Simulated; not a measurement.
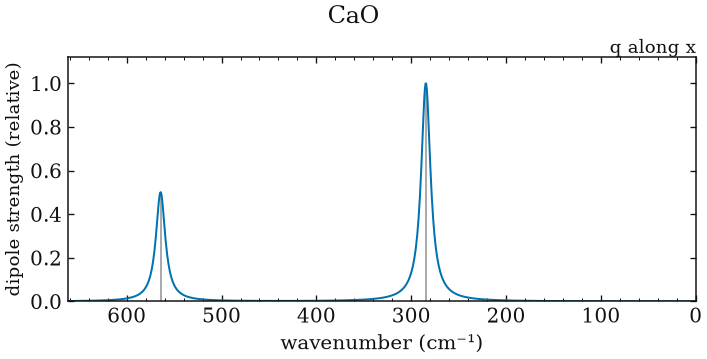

Plotted: polar optical modes, transverse and longitudinal, approaching the zone centre along x for CaO, space group Fm-3m (No. 225). Lines are broadened by Lorentzians of 12 cm⁻¹ full width; the spectrum is scaled to its strongest line.

Starting cell:
```xyz
2
Lattice="0.0000 2.3601 2.3601 2.3601 0.0000 2.3601 2.3601 2.3601 0.0000" Properties=species:S:1:pos:R:3 pbc="T T T"
Ca    0.0000    0.0000    0.0000
O     2.3601    2.3601    2.3601
```

Method: optical phonons of an insulator on the approach to the zone centre along x, y and z with the field of polar modes, imaginary frequencies are negative; plane waves with PAW datasets. Level: LDA, no spin polarisation.

wave cutoff 420 eV; k mesh 8×8×8; occupations fixed; pressure −1 GPa.

Question: Which of the stronger lines are transverse and which longitudinal?

Answer: The transverse (TO, twofold) lines lie at 284.6 and the longitudinal (LO) ones at 564.3 cm⁻¹, the same along x, y and z by the cubic symmetry.

The computed values:

```tsv
at	frequency (cm⁻¹)	degeneracy	dipole strength ((D/Å)²/amu)
x	284.6	2	22.7
x	564.3	1	11.3
```

Cost: the LDA phonon run behind this took 34 s of wall time on one thread (processor not recorded). Command: `dft run input.yaml --threads 1 --pin off --max-ram 1228MiB --backend cpu --events-out ev --progress --plain --runs-dir out`. The program was a development build.
